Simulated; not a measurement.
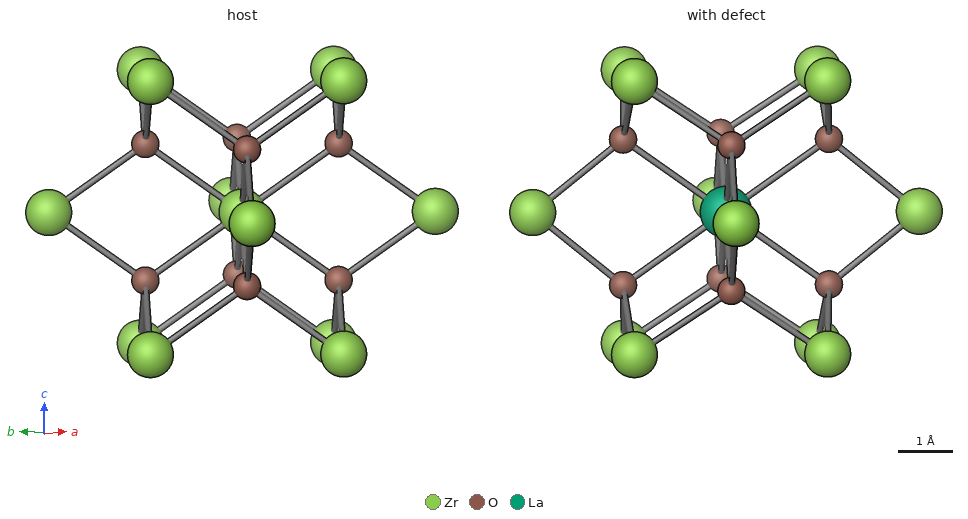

Left: perfect ZrO2. Right: the same region with one point defect, after relaxing the atoms in a supercell of 24 sites. A ball-and-stick model of the atoms within 3.8 Å of one point, seen from a free direction.

These are results of DFT, PBE, plane-wave PAW, default files, scalar-relativistic, not measurements. (plane-wave cutoff 420 eV; k-point mesh 3 × 3 × 3; occupations fermi dirac; smearing width 0.01 eV; no spin polarisation) A uniform background neutralises the charged cell. The axes drawn are those of the host's conventional cell.

Question: What kind of defect was made?

Answer: A zirconium atom is replaced by lanthanum.

The charge state of the cell is −1.

Question: What does the relaxation do around it?

Answer: In the host the Zr atom has 8 O at 2.20 Å; the La atom ends with 8 O at 2.35 Å. Of the host's atoms, an oxygen atom moves furthest from its site, by 0.14 Å. Relaxing the atoms from the host's sites lowers the energy by 2.03 eV.

Limits of the set-up: the periodic images lie only 7.2 Å apart, so the values are limited by the cell's size; the cell is charged, on a uniform background, and energies carry no finite-size correction.

Timing: the run behind this (24 atoms in its input) needed 53 s on one thread of Arm Neoverse V2. Launch command: `dft run input.yaml --threads 1 --pin off --max-ram 2560MiB --backend cpu --events-out ev --progress --plain --runs-dir out`. The machine was shared with other jobs. The program was a development build.
